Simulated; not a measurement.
System: CrOCl, space group Pmmn, 6 atoms in the cell.

```cif
data_structure
_symmetry_space_group_name_H-M 'P 1'
_symmetry_Int_Tables_number 1
_cell_length_a 3.1901
_cell_length_b 3.8666
_cell_length_c 7.9525
_cell_angle_alpha 90.000
_cell_angle_beta 90.000
_cell_angle_gamma 90.000
_cell_volume 98.09
loop_
_atom_site_label
_atom_site_type_symbol
_atom_site_fract_x
_atom_site_fract_y
_atom_site_fract_z
_atom_site_occupancy
Cr1 Cr 0.50000 0.50000 0.89396 1
Cr2 Cr 0.00000 0.00000 0.10604 1
Cl1 Cl 0.50000 0.00000 0.31858 1
Cl2 Cl 0.00000 0.50000 0.68142 1
O1 O 0.00000 0.50000 0.05218 1
O2 O 0.50000 0.00000 0.94782 1
```

PBEsol, built-in PAW, collinear spin, ferromagnetic start, no spin-orbit coupling, 8×7×4 k mesh, 420 eV cutoff, Fermi-Dirac smearing of 0.05 eV.

What does the calculation give for the electronic structure? The path is Γ–X–S–Y–Γ–Z–U–R–T–Z|Y–T|U–X|S–R.

The bands leave a gap. The gap along this path is 0.56 eV and indirect, from the valence-band top at Z to the conduction-band bottom between Z and U; the smallest direct gap within one spin is 0.70 eV, at Z. The top filled level has spin up and the bottom empty one spin up. The two spin channels differ: the cell has a net moment of 6.0 μB, with spin up in the majority.

The run ends ferromagnetic, with 6.00 μB a cell. The magnetic state is the one that this start led to; another may lie lower. The PAW data sets were made with another functional. LDA, GGA and most meta-GGA functionals understate gaps. The cell is a database's computed one. In reduced coordinates of the cell that was run, X is (0.5, 0, 0), S is (0.5, 0.5, 0), Y is (0, 0.5, 0), Z is (0, 0, 0.5), U is (0.5, 0, 0.5), R is (0.5, 0.5, 0.5) and T is (0, 0.5, 0.5).

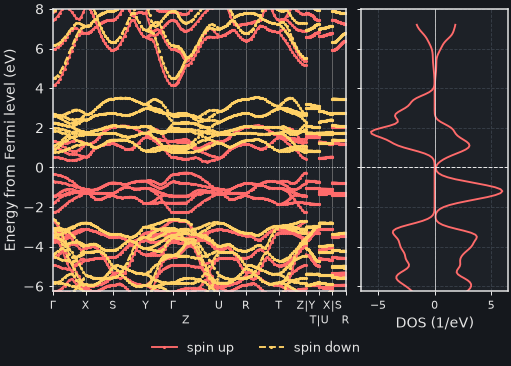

Band structure and density of states. Energies are counted from the Fermi level. Spin-down states are drawn negative. The DOS curve is built from the levels of the k mesh with Gaussians 0.55 eV wide, which also blur the band edges; ripples of that width can come from the mesh.

Run time: the PBEsol band structure behind this (6 atoms in its input) took 66 s of wall time on 2 threads of Intel Xeon Platinum 8259CL (Skylake/Cascade Lake), with a peak memory of 0.86 GiB. Launch command: `dft run input.yaml --threads 2 --pin off --max-ram 5632MiB --backend cpu --events-out ev --progress --plain --runs-dir out`. The host was shared, and the program was a development build.
